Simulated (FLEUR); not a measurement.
System: Fe, space group P6_3/mmc (No. 194).

The given structure:
```
CELL_PARAMETERS angstrom
2.43416 0.00000 0.00000
-1.21708 2.10804 0.00000
0.00000 0.00000 3.84193
ATOMIC_POSITIONS crystal
Fe 0.66667 0.33333 0.75000
Fe 0.33333 0.66667 0.25000
```

Calculation (FLEUR MaX-R8.1 (later development tree)): all-electron LAPW DFT, collinear spins; energies at scaled volumes of the given cell, shape and fractions fixed, counted from the fit's minimum, third-order Birch-Murnaghan fit. Level: PBEsol, collinear spin.

- k mesh: 12×12×7
- occupations: Fermi–Dirac
- smearing width: 0.05 eV
- potentials: all electron
- program settings: basis FLAPW, kmax 4.85 1/bohr

Describe the result: the energy against volume. The volume takes the values 9.27, 9.46, 9.66, 9.86, 10.25 Å³/atom.

A third-order Birch–Murnaghan fit gives V0 = 9.81 Å³/atom, B0 = 324 GPa and B′ = 4.5. The energy is 33.95 meV/atom at volume 9.27 Å³/atom and 18.51 meV/atom at 10.25 Å³/atom; the lowest computed point is at volume 9.86 Å³/atom (0.23 meV/atom), and no other minimum shows among the points.

| volume (Å³/atom) | energy (meV/atom) |
| --- | --- |
| 9.27 | 33.95 |
| 9.46 | 13.29 |
| 9.66 | 2.39 |
| 9.86 | 0.23 |
| 10.25 | 18.51 |

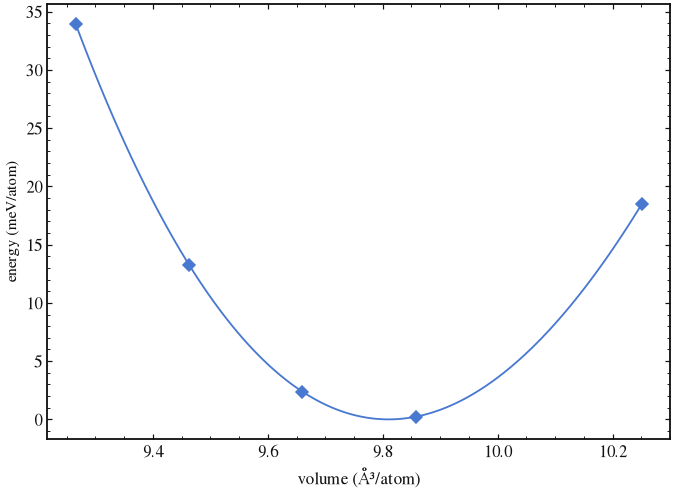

Note: the atomic fractions, and in a volume scan the shape, are frozen while scaling, which makes layered, chain and framework solids too stiff.
